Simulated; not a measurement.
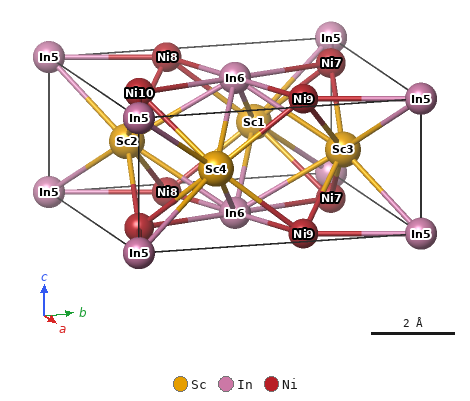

**Figure 1.** The input geometry of run 1 (ball-and-stick view of the cell of the calculation, seen slightly off an axis; atoms are numbered from 1 in the order of the input). An atom can appear more than once, as a periodic image.

**Two runs on Sc₂InNi₂**

System: Sc₂InNi₂ (10 atoms in the cell).
Method of run 1: DFT PBE, scalar-relativistic, plane waves, PAW, no spin polarisation.

The structure derives from a Materials Project entry. Text and figures count atoms from 1; the logs count them from 0 in places.

### Input file, run 1
```yaml
crystal:
  lattice:
    - [7.13601111, 0.0, 0.0]
    - [0.0, 7.13601111, 0.0]
    - [0.0, 0.0, 3.33038596]
  atoms:
    - { symbol: Sc, position: [0.17191579, 0.67191579, 0.5] }
    - { symbol: Sc, position: [0.32808421, 0.17191579, 0.5] }
    - { symbol: Sc, position: [0.67191579, 0.82808421, 0.5] }
    - { symbol: Sc, position: [0.82808421, 0.32808421, 0.5] }
    - { symbol: In, position: [0.0, 0.0, 0.0] }
    - { symbol: In, position: [0.5, 0.5, 0.0] }
    - { symbol: Ni, position: [0.37837362, 0.87837362, 0.0] }
    - { symbol: Ni, position: [0.12162638, 0.37837362, 0.0] }
    - { symbol: Ni, position: [0.87837362, 0.62162638, 0.0] }
    - { symbol: Ni, position: [0.62162638, 0.12162638, 0.0] }
basis:
  ecutwfc: 420
  fft_grid_basis: typed
kpoints:
  mp_grid: { grid: [6, 6, 10] }
hamiltonian:
  xc: pbe
  pseudopotentials: { kind: paw }
scf:
  occupations: { method: gaussian, width: 0.05 }
output:
  forces: true
  stress: true
  eigenvalues: true
  bader: true
  write_density: true
  volumetric_format: npy
  elf: true
```

Command:
```bash
dft run input.yaml --threads 2 --pin off --max-ram 4096MiB --backend cpu --events-out ev --progress --plain --runs-dir out
```

Hardware: 2 threads of Arm Neoverse N1, 98 GiB of memory available, shared host.

### Output, shortened to warnings, some set-up lines, iterations and results (run 1)
```
Basis set: ecut = 420 eV, 3335 PW (Γ), exchange–correlation on 96×96×48 points (8 copies of the dense FFT grid, shifted against one another)
Symmetry: 16 space group operations
k-points: 60 of 360
Initial density: superposition of atomic densities (neutral atoms: chi_scale 0, normalization atom), corrected by the library's trained network
[...]
SCF iter   1: F=—  HF=-43103.096249 eV  |F-HF|=—  |Δ(HF+E_count)|=         —  Δρ=3.53e-3  dr2=3.11e-2  ethr=1.77e-3  ⟨swp⟩=6.0  Hψ=17915  notcnv=0  defer=8
SCF iter   2: F=—  HF=-43103.094089 eV  |F-HF|=—  |Δ(HF+E_count)|=   2.16e-3  Δρ=2.11e-3  dr2=1.34e-2  ethr=2.19e-5  ⟨swp⟩=2.0  Hψ=8698  notcnv=0  defer=80
SCF iter   3: F=—  HF=-43103.092202 eV  |F-HF|=—  |Δ(HF+E_count)|=   1.89e-3  Δρ=4.87e-4  dr2=6.00e-4  ethr=9.43e-6  ⟨swp⟩=2.0  Hψ=6376  notcnv=0  defer=80
SCF iter   4: F=—  HF=-43103.092090 eV  |F-HF|=—  |Δ(HF+E_count)|=   1.11e-4  Δρ=1.62e-4  dr2=1.03e-4  ethr=4.22e-7  ⟨swp⟩=2.0  Hψ=6500  notcnv=0  defer=80
SCF iter   5: F=—  HF=-43103.092068 eV  |F-HF|=—  |Δ(HF+E_count)|=   2.25e-5  Δρ=1.28e-4  dr2=2.17e-5  ethr=7.27e-8  ⟨swp⟩=2.0  Hψ=6501  notcnv=0  defer=80
SCF iter   6: F=—  HF=-43103.091956 eV  |F-HF|=—  |Δ(HF+E_count)|=   1.11e-4  Δρ=3.09e-5  dr2=1.29e-6  ethr=1.53e-8  ⟨swp⟩=2.0  Hψ=6120  notcnv=0  defer=80
SCF iter   7: F=-43103.091956 eV  HF=-43103.091956 eV  |F-HF|=3.70e-8  |Δ(HF+E_count)|=   2.91e-8  Δρ=6.19e-6  dr2=4.95e-8  ethr=7.04e-11  ⟨swp⟩=7.6  Hψ=23940  notcnv=0
SCF 1 converged in 7 iterations: F = -43103.091956 eV  dr2 = 4.95e-8
SCF converged after 7 iterations
Free energy (F): -43103.091956 eV
Harris-Foulkes:  -43103.091956 eV  (|F-HF|=3.70e-8)
Internal energy: -43103.084656 eV  (E = F + TS)
E sigma→0 (E₀):  -43103.088306 eV
Entropy (-TS):   -0.007300 eV (-0.730 meV/atom)
Fermi energy:    13.414899 eV
--- Per-component energies (eV) ---
  E_band       = -1910.588099
  E_kinetic    = 2678.811172
  E_local      = -22475.873331  (includes V_loc(G=0)·N_el)
  E_nonlocal   = 3612.353337
  E_hartree    = 9314.281625
  E_xc         = -1193.128750
  E_vxc        = -1160.708807  (∫ρ·V_xc dr)
  E_paw        = -18661.317311  (= ΣΔE_a)
  E_vpaw       = -3193.759098  (= ΣTr[D̂ρ^β])
  E_aug_tail   = 0.002102  (compensation charges beyond the density's cutoff)
  E_ewald      = -16378.213501
  E_smearing   = -0.007300  (= −TS)
  E_closure    = -0.000000  (closes the sum)
  Σ components = -43103.091956   (vs F -43103.091956, Δ=0.00e0)
--- Forces (eV/Å), atoms counted from 1 ---
  atom   1  Sc     0.00814708     0.00814708     0.00000000
  atom   2  Sc    -0.00814708     0.00814708     0.00000000
  atom   3  Sc     0.00814708    -0.00814708     0.00000000
  atom   4  Sc    -0.00814708    -0.00814708     0.00000000
  atom   5  In    -0.00000000     0.00000000     0.00000000
  atom   6  In    -0.00000000    -0.00000000     0.00000000
  atom   7  Ni    -0.08192801    -0.08192801     0.00000000
  atom   8  Ni     0.08192801    -0.08192801     0.00000000
  atom   9  Ni    -0.08192801     0.08192801     0.00000000
  atom  10  Ni     0.08192801     0.08192801     0.00000000
  max |Σ_I F_I| component: 1.39e-17 eV/Å
--- Stress (GPa, compression-positive) ---
        2.161622       0.000000       0.000000
        0.000000       2.161622       0.000000
        0.000000       0.000000       1.600463
  P = ⅓ Tr σ = 1.9746 GPa (19.746 kbar)
--- Bader charges: 10 sites ---
  site symbol  charge [e]  shift [e]
     0     Sc      1.4051     0.0004
     1     Sc      1.4050     0.0004
     2     Sc      1.4051     0.0004
     3     Sc      1.4050     0.0004
     4     In     -0.5471     0.0000
     5     In     -0.5471     0.0000
     6     Ni     -1.1316     0.0004
     7     Ni     -1.1315     0.0004
     8     Ni     -1.1315     0.0004
     9     Ni     -1.1315     0.0004
  estimated error of the sums over rays = 4.5e-4 e
```

The input of run 2 differs as follows (lines with − go, lines with + come):
```diff
-    - [7.13601111, 0.0, 0.0]
-    - [0.0, 7.13601111, 0.0]
-    - [0.0, 0.0, 3.33038596]
+    - [7.2759684287, 0.0, 0.0]
+    - [0.0, 7.2759684287, 0.0]
+    - [0.0, 0.0, 3.3957042284]
```

Predict how the results change.

With the same functional and potentials, run 2 lies 6.1 meV per atom higher. The pressure goes from 1.97 to −3.62 GPa. The largest force goes from 0.116 to 0.053 eV/Å. The volume per atom goes from 16.96 to 17.98 Å³. The cell is scaled evenly with the atoms at fixed fractional positions, so −ΔP/Δ ln V estimates the bulk modulus midway between the two volumes: about 96 GPa. The number of SCF iterations is the same. The plane waves at Γ go from 3335 to 3515.

### Output, shortened to warnings, some set-up lines, iterations and results (run 2)
```
Basis set: ecut = 420 eV, 3515 PW (Γ), exchange–correlation on 100×100×48 points (8 copies of the dense FFT grid, shifted against one another)
Symmetry: 16 space group operations
k-points: 60 of 360
Initial density: superposition of atomic densities (neutral atoms: chi_scale 0, normalization atom), corrected by the library's trained network
[...]
SCF iter   1: F=—  HF=-43103.033689 eV  |F-HF|=—  |Δ(HF+E_count)|=         —  Δρ=3.02e-3  dr2=2.42e-2  ethr=1.77e-3  ⟨swp⟩=6.0  Hψ=17962  notcnv=0  defer=8
SCF iter   2: F=—  HF=-43103.032113 eV  |F-HF|=—  |Δ(HF+E_count)|=   1.58e-3  Δρ=1.87e-3  dr2=1.08e-2  ethr=1.70e-5  ⟨swp⟩=2.0  Hψ=9180  notcnv=0  defer=70
SCF iter   3: F=—  HF=-43103.030630 eV  |F-HF|=—  |Δ(HF+E_count)|=   1.48e-3  Δρ=5.18e-4  dr2=5.82e-4  ethr=7.60e-6  ⟨swp⟩=2.0  Hψ=6374  notcnv=0  defer=70
SCF iter   4: F=—  HF=-43103.030533 eV  |F-HF|=—  |Δ(HF+E_count)|=   9.71e-5  Δρ=1.49e-4  dr2=1.01e-4  ethr=4.10e-7  ⟨swp⟩=2.0  Hψ=6495  notcnv=0  defer=70
SCF iter   5: F=—  HF=-43103.030509 eV  |F-HF|=—  |Δ(HF+E_count)|=   2.40e-5  Δρ=1.26e-4  dr2=2.23e-5  ethr=7.13e-8  ⟨swp⟩=2.0  Hψ=6420  notcnv=0  defer=70
SCF iter   6: F=—  HF=-43103.030519 eV  |F-HF|=—  |Δ(HF+E_count)|=   1.00e-5  Δρ=2.49e-5  dr2=9.16e-7  ethr=1.57e-8  ⟨swp⟩=2.0  Hψ=6093  notcnv=0  defer=70
SCF iter   7: F=-43103.030519 eV  HF=-43103.030519 eV  |F-HF|=3.46e-8  |Δ(HF+E_count)|=   5.92e-9  Δρ=5.93e-6  dr2=4.90e-8  ethr=7.04e-11  ⟨swp⟩=7.6  Hψ=23506  notcnv=0
SCF 1 converged in 7 iterations: F = -43103.030519 eV  dr2 = 4.90e-8
SCF converged after 7 iterations
Free energy (F): -43103.030519 eV
Harris-Foulkes:  -43103.030519 eV  (|F-HF|=3.46e-8)
Internal energy: -43103.022910 eV  (E = F + TS)
E sigma→0 (E₀):  -43103.026715 eV
Entropy (-TS):   -0.007609 eV (-0.761 meV/atom)
Fermi energy:    12.495124 eV
--- Per-component energies (eV) ---
  E_band       = -2036.360527
  E_kinetic    = 2668.011028
  E_local      = -22973.310855  (includes V_loc(G=0)·N_el)
  E_nonlocal   = 3613.290124
  E_hartree    = 9502.940231
  E_xc         = -1188.460723
  E_vxc        = -1154.350210  (∫ρ·V_xc dr)
  E_paw        = -18662.325316  (= ΣΔE_a)
  E_vpaw       = -3195.911100  (= ΣTr[D̂ρ^β])
  E_aug_tail   = 0.002012  (compensation charges beyond the density's cutoff)
  E_ewald      = -16063.169412
  E_smearing   = -0.007609  (= −TS)
  E_closure    = -0.000000  (closes the sum)
  Σ components = -43103.030519   (vs F -43103.030519, Δ=0.00e0)
--- Forces (eV/Å), atoms counted from 1 ---
  atom   1  Sc    -0.03773394    -0.03773394     0.00000000
  atom   2  Sc     0.03773394    -0.03773394     0.00000000
  atom   3  Sc    -0.03773394     0.03773394     0.00000000
  atom   4  Sc     0.03773394     0.03773394     0.00000000
  atom   5  In    -0.00000000     0.00000000     0.00000000
  atom   6  In     0.00000000    -0.00000000     0.00000000
  atom   7  Ni    -0.00275166    -0.00275166     0.00000000
  atom   8  Ni     0.00275166    -0.00275166     0.00000000
  atom   9  Ni    -0.00275166     0.00275166     0.00000000
  atom  10  Ni     0.00275166     0.00275166     0.00000000
  max |Σ_I F_I| component: 5.90e-17 eV/Å
--- Stress (GPa, compression-positive) ---
       -3.640878       0.000000       0.000000
        0.000000      -3.640878       0.000000
        0.000000       0.000000      -3.573222
  P = ⅓ Tr σ = -3.6183 GPa (-36.183 kbar)
--- Bader charges: 10 sites ---
  site symbol  charge [e]  shift [e]
     0     Sc      1.4198     0.0003
     1     Sc      1.4198     0.0003
     2     Sc      1.4198     0.0003
     3     Sc      1.4198     0.0003
     4     In     -0.5516     0.0000
     5     In     -0.5516     0.0000
     6     Ni     -1.1440     0.0003
     7     Ni     -1.1440     0.0003
     8     Ni     -1.1440     0.0003
     9     Ni     -1.1440     0.0003
  estimated error of the sums over rays = 5.1e-4 e
```

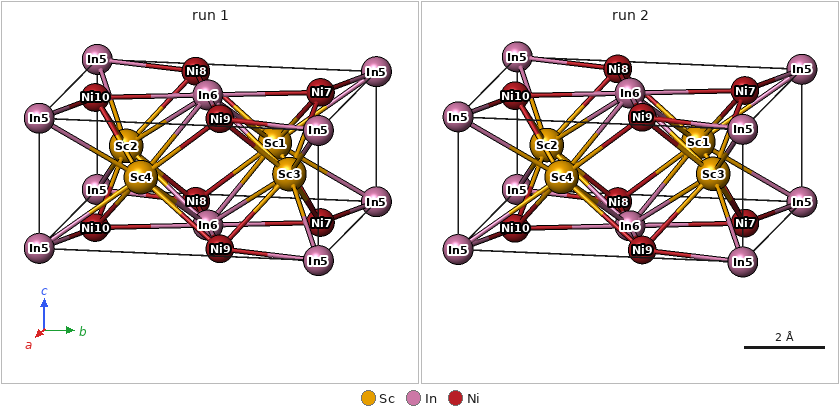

**Figure 2.** The two input geometries at one scale (ball-and-stick view of the cell of the calculation, seen slightly off an axis). No atom moves by more than 0.005 Å relative to the cell. Cell: a = b 7.136 → 7.276 Å (+2.0 %), c 3.330 → 3.396 Å (+2.0 %). Volume +6.0 %. Among the contacts that change: Sc1–In5 3.124 → 3.185 Å, In5–Ni10 2.836 → 2.892 Å, Sc1–Ni8 2.700 → 2.753 Å, Sc1–Ni7 2.667 → 2.720 Å.

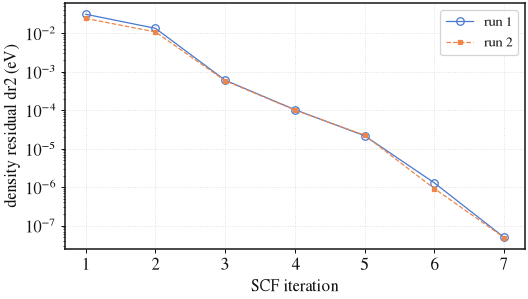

**Figure 3.** Convergence of the two runs: density residual dr2 against the SCF iteration. Run 1 takes 7 iterations in all, and run 2 takes 7.

### The two runs side by side

| quantity | run 1 | run 2 |
| --- | --- | --- |
| outcome | converged | converged |
| free energy per atom (eV) | −4310.3092 | −4310.3031 |
| energy per atom, smearing taken to zero (eV) | −4310.3088 | −4310.3027 |
| gap on the mesh (eV) | 0.00 | 0.00 |
| pressure (GPa) | 1.97 | −3.62 |
| volume per atom (Å³) | 16.96 | 17.98 |
| largest force (eV/Å) | 0.116 | 0.053 |
| SCF iterations | 7 | 7 |
| irreducible k-points | 60 | 60 |
| plane waves at Γ | 3335 | 3515 |
| wall time (shared host) | 2.1 min | 2.1 min |

For both runs: The run has no spin polarisation, so a magnetic state may lie lower.
